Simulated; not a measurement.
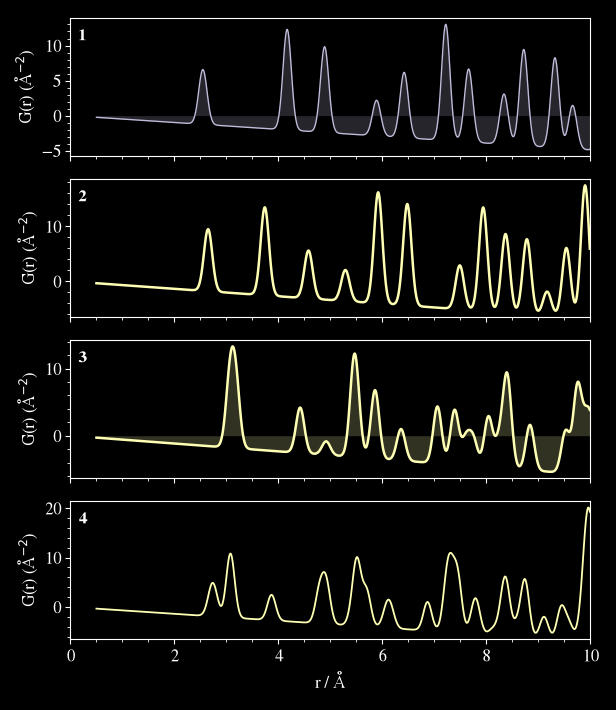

Computed X-ray G(r), with each pair weighted by the product of the atomic numbers (X-ray weights at Q = 0) and a uniform peak width σ = 0.08 Å.

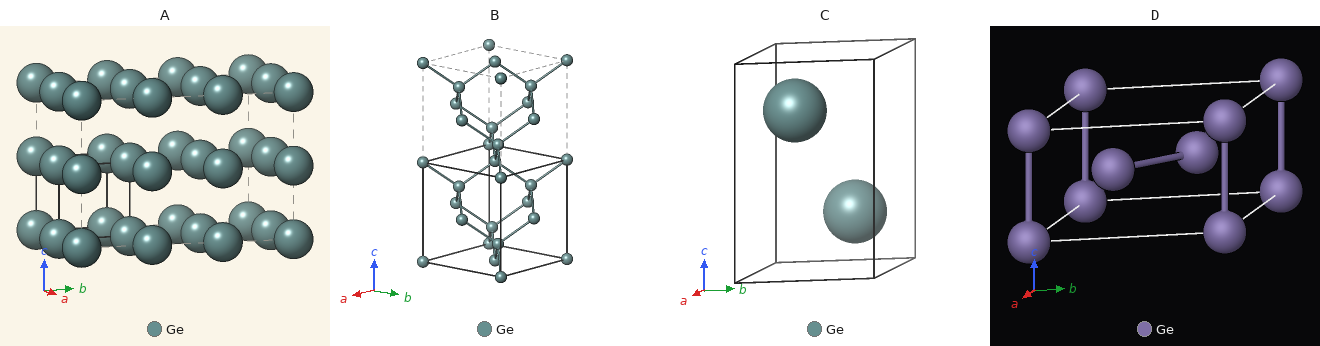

Candidate structures:

A. Ge, a = 2.647 Å, b = 2.647 Å, c = 2.647 Å, α = 90.00°, β = 90.00°, γ = 90.00°, Pm-3m

B. Ge, a = 5.894 Å, b = 5.894 Å, c = 5.894 Å, α = 90.00°, β = 90.00°, γ = 90.00°, Fd-3m

C. Ge, a = 3.181 Å, b = 3.181 Å, c = 4.920 Å, α = 90.00°, β = 90.00°, γ = 120.00°, P6_3/mmc

D. Ge, a = 4.795 Å, b = 4.795 Å, c = 2.709 Å, α = 90.00°, β = 90.00°, γ = 120.00°, P6/mmm

Origins: A, the geometry relaxed with DFT, LDA (PW92), plane waves (420 eV) with PAW, scalar-relativistic; the starting structure was generated, so it need not be a known form of this composition; B, coordinates from a relaxation with DFT, BLYP, plane waves (420 eV) with PAW, scalar-relativistic; C, coordinates from a relaxation with the program, DFT, BLYP, plane waves (420 eV) with PAW, scalar-relativistic; the starting structure was generated, so it need not be a known form of this composition; D, the end point of a relaxation with DFT, LDA (PW92), plane waves (420 eV) with PAW, scalar-relativistic; the starting structure was generated, so it need not be a known form of this composition.

**Which PDF belongs to which candidate?**

curve 1 is B (Ge, first clear peaks at 2.55 Å (Ge–Ge) and 4.17 Å (Ge–Ge)); curve 2 is A (Ge, first clear peaks at 2.65 Å (Ge–Ge) and 3.74 Å (Ge–Ge)); curve 3 is C (Ge, first clear peaks at 3.12 Å (Ge–Ge) and 4.42 Å (Ge–Ge)); curve 4 is D (Ge, first clear peaks at 2.74 Å (Ge–Ge) and 3.08 Å (Ge–Ge)).

Run times: 4 timed runs behind this needed 0.98 to 15 s of wall time each, on 2 to 4 threads of Arm Neoverse V1 or Arm Neoverse V2 (where recorded). Some hosts were shared, and the program was a development build.
